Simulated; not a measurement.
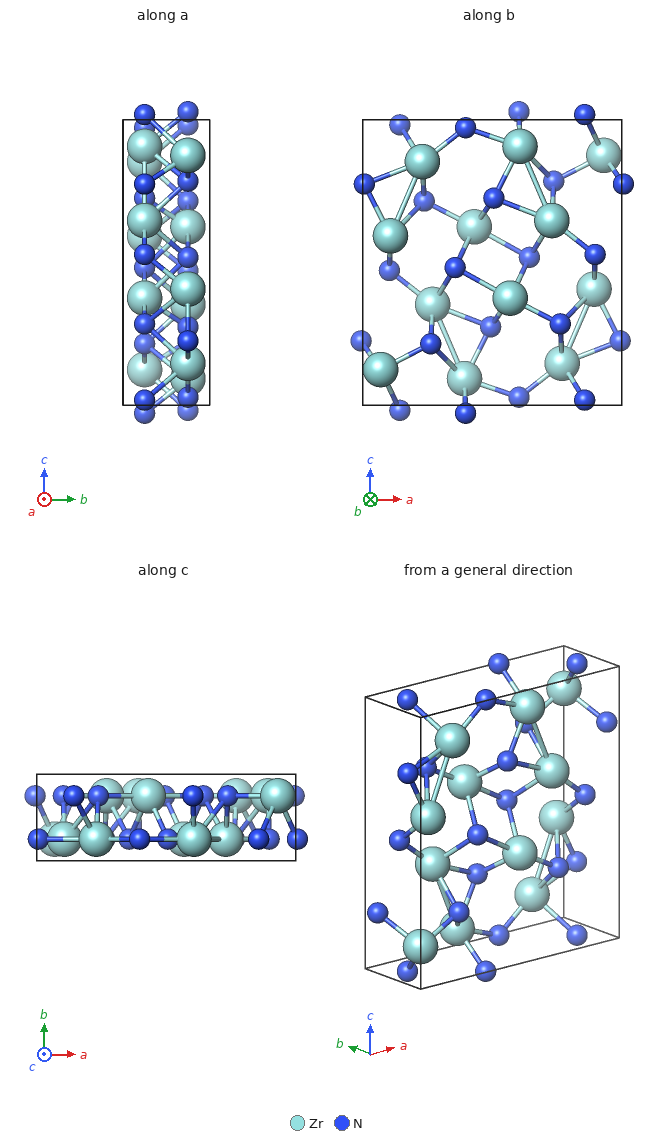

View along the a axis, along the b axis, along the c axis and from a general direction, drawn as a ball-and-stick model. The edges of the conventional unit cell are marked.

What is the chemical formula?

Answer. Zr$_{3}$N$_{4}$. The cell holds 12 Zr, 16 N, counting shared atoms by their share.

Which of the Bravais lattices applies?

Answer. Primitive orthorhombic.

The starting point was a structure listed in the Materials Project. The structure drawn was relaxed with DFT PBE, scalar-relativistic, plane waves, PAW.

The PBE cell relaxation behind this (28 atoms in its input) took 1.9 min on 4 threads of AMD EPYC 9R45 (Zen 5), with a peak memory of 2.5 GiB. The host was shared, so the time is rough. The program was a development build.
